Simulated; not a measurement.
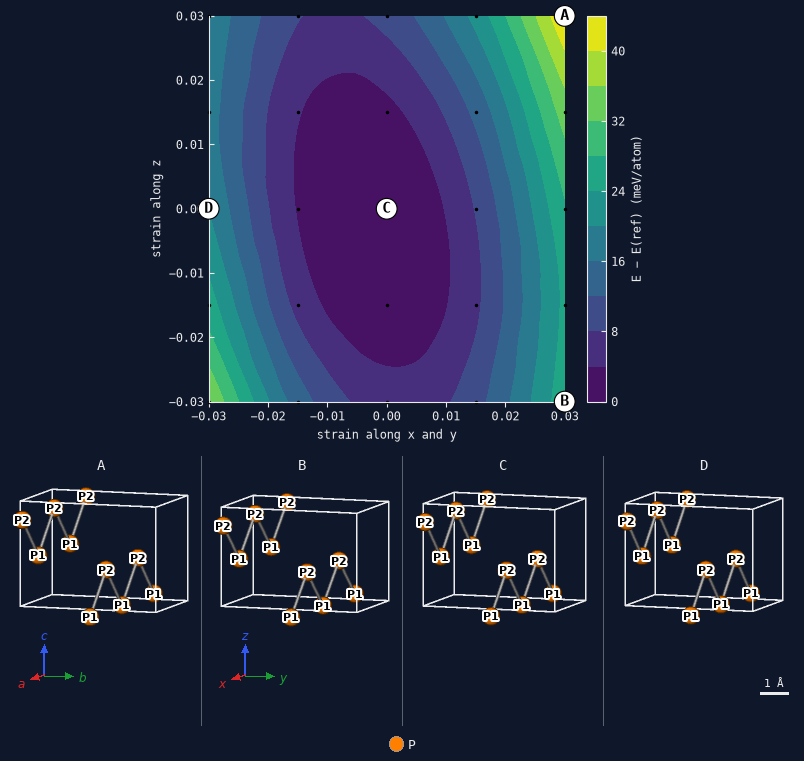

A scan of a crystal of P (Imma): the cell is strained equally along x and y and separately along z, with the atoms kept at their fractional coordinates. x, y and z are the Cartesian axes of the input. The map is interpolated between the computed points (dots). The lettered frames are marked on it. A ball-and-stick model of the conventional cell (2 times the calculation's cell), repeated 2 × 1 × 1 with one cell outlined, seen slightly off an axis. Lengths and directions refer to the drawn axes.

The calculation used DFT PBEsol, scalar-relativistic, plane waves, PAW. Set-up: plane-wave cutoff 420 eV; k-point mesh 18 × 18 × 18; occupations gaussian; smearing width 0.15 eV; no spin polarisation. Energies (free energies at the smearing named) are counted from the cell as listed in its source, which wasn't relaxed.

> Describe the energy landscape.

In pairs of (strain along x and y; strain along z): the lowest computed point lies at (0.000, 0.000) (0.0 meV/atom), the highest at (0.030, 0.030) (43.6 meV/atom). The valley is tilted: raising the in-plane strain is made harder by raising the strain along z (cross term 0.31 of the geometric mean of the two curvatures). Over the ranges scanned the energy rises more along the first axis, the in-plane strain. The pressure runs from −8.2 GPa at (0.030, 0.030) to 9.8 GPa at (−0.030, −0.030). The frames lie at A (0.030, 0.030): 43.6 meV/atom, B (0.030, −0.030): 26.4 meV/atom, C (0.000, 0.000): 0.0 meV/atom, D (−0.030, 0.000): 19.9 meV/atom.

Time and hardware: 24 of the runs behind this (PBEsol single point; inputs of 2 atoms) took 9 to 15 s of wall time each (median 9.8 s), on one thread of Intel Xeon Platinum 8488C (Sapphire Rapids). Launch command: `dft run input.yaml --threads 1 --pin off --max-ram 2560MiB --backend cpu --events-out ev --progress --plain --runs-dir out`. The hosts were shared with other jobs. The program was a development build.
